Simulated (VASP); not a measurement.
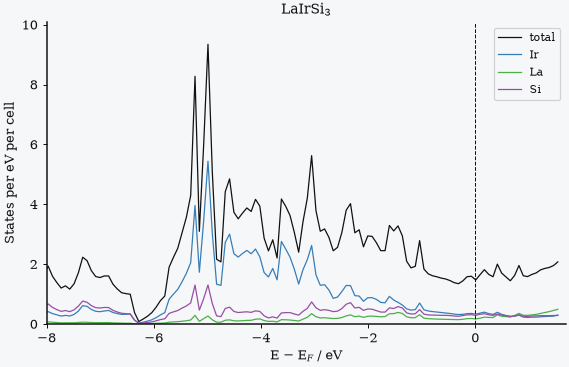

Density of states of LaIrSi$_{3}$, space group I4mm, 5 atoms in the primitive cell (a = 4.278 Å, c = 9.830 Å (tetragonal axes)). VASP; PBE, Ir d U = 5 eV, La f U = 5 eV, VASP PAW PBE potentials, release 64 (Ir, La, Si), no spin polarisation, no spin-orbit coupling, 7×7×7 k mesh in the self-consistent step, 520 eV cutoff, Fermi-Dirac smearing of 0.05 eV. Energies are counted from the Fermi level. The partial curves are projected inside the PAW spheres; the rest of the total lies in parts that aren't drawn and between the spheres.

It is a metal. The density of states at the Fermi level is about 1.6 per eV and cell (mean within 0.25 eV), or 0.32 per atom. By projected weight, the states within 0.3 eV of the Fermi level are Ir (41 %), Si (36 %) and La (22 %). The tallest peak in the window is at −5.0 eV.

The density of states was taken on a 11×11×11 mesh with the tetrahedron method. Spin-orbit coupling is left out, which matters for Ir. The k mesh is thin for a metal, so its Fermi level is uncertain by some hundredths of an eV.

Cost: the VASP run behind this (5 atoms in its input) took 3.3 min of wall time on one MPI rank of Intel Xeon Platinum 8559C (Emerald Rapids). Command: `mpirun -np 1 vasp_std > vasp.out`. The host was shared with other jobs, which can slow a run.
